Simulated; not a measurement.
Read the following structure.

```
CELL_PARAMETERS angstrom
4.91497 0.00000 0.00000
-2.45748 4.25649 0.00000
0.00000 0.00000 5.43130
ATOMIC_POSITIONS crystal
Si 0.53109 0.53109 0.00000
Si 0.00000 0.46891 0.66667
Si 0.46891 0.00000 0.33333
O 0.26922 0.41339 0.78489
O 0.58661 0.85583 0.11822
O 0.14417 0.73078 0.45156
O 0.41339 0.26922 0.21511
O 0.73078 0.14417 0.54844
O 0.85583 0.58661 0.88178
```

What does this file describe?

The stoichiometry is SiO$_{2}$. The structure has P3_121 (No. 152) symmetry and a primitive hexagonal lattice. Content of the cell: 3 Si, 6 O (Z = 3). Si sits among four O in a tetrahedral arrangement at 1.61 Å. The neighbours of O are two Si in a bent arrangement at 1.61 Å. The bonds build a three-dimensional framework.

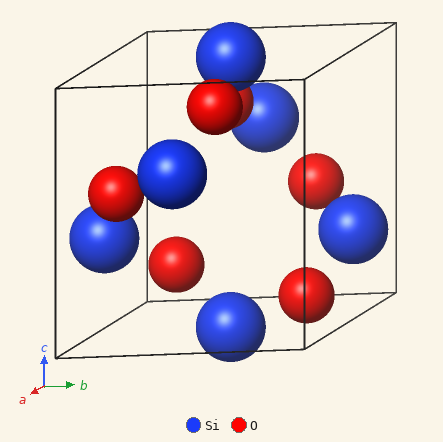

An orthographic spheres-only view of the structure, slightly off an axis. The box is the conventional unit cell; atoms on or close to its faces, edges and corners are drawn wherever they repeat. Colours: silicon blue, oxygen red.

Origin of the cell: a structure listed in the Materials Project. Earlier steps of the study may have refined or changed the cell and positions. It was run through an electronic-structure code as a DFT input.

Time and hardware: the r2SCAN single point behind this (9 atoms in its input) needed 12 s of wall time on one thread of Intel Xeon Platinum 8488C (Sapphire Rapids), with a peak memory of 0.6 GiB. The command was `dft run input.yaml --threads 1 --pin off --max-ram 3072MiB --backend cpu --events-out ev --progress --plain --runs-dir out`. The host was shared, and the program was a development build.
